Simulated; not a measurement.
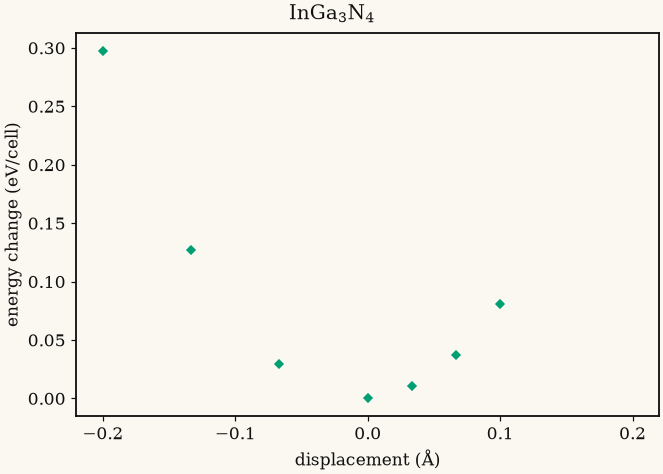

The plot gives the computed energy change against displacement for InGa₃N₄, space group P3m1 (No. 156).

Structure:
```xyz
8
Lattice="3.3056 0.0000 0.0000 -1.6528 2.8627 0.0000 0.0000 0.0000 10.8252" Properties=species:S:1:pos:R:3 pbc="T T T"
In    0.0000    0.0000   10.8093
Ga    1.6528    0.9542    2.8090
Ga    1.6528    0.9542    7.9891
Ga    0.0000    0.0000    5.3934
N     1.6528    0.9542    0.8656
N     1.6528    0.9542    6.0184
N     0.0000    0.0000    3.4255
N     0.0000    0.0000    8.6079
```

Calculation: one atom of a crystal moved along a line, all else fixed, by plane-wave density functional theory with PAW datasets, free energies less that of the undisturbed cell; scalar-relativistic. Level: LDA, no spin polarisation.

| setting | value |
| --- | --- |
| wave cutoff | 420 eV |
| k mesh | 12×12×4 |
| occupations | Gaussian |
| smearing width | 0.05 eV |
| k shift | (0, 0, 0) (mesh steps) |
| start | as given |
| moved atom | 7 |
| direction | (0, −0.5977, −0.8017) (Cartesian unit vector) |

The points at displacement 0.1333 Å, 0.1667 Å and 0.2000 Å are left out of the plot. What values does the calculation give there?

```json
{"displacement (Å)": "0.1333", "energy change (eV/cell)": "0.1403"}
{"displacement (Å)": "0.1667", "energy change (eV/cell)": "0.2176"}
{"displacement (Å)": "0.2000", "energy change (eV/cell)": "0.3121"}
```

Keep in mind: reference crystal is not relaxed.

Time and hardware: 10 of the runs behind this (LDA single point; inputs of 8 atoms) took 12 to 33 s of wall time each (median 25 s), on 2 threads of AMD EPYC 7R43 (Zen 3). Launch command: `dft run input.yaml --threads 2 --pin off --max-ram 5120MiB --backend cpu --events-out ev --progress --plain --runs-dir out`. The hosts were shared with other jobs. The program was a development build.
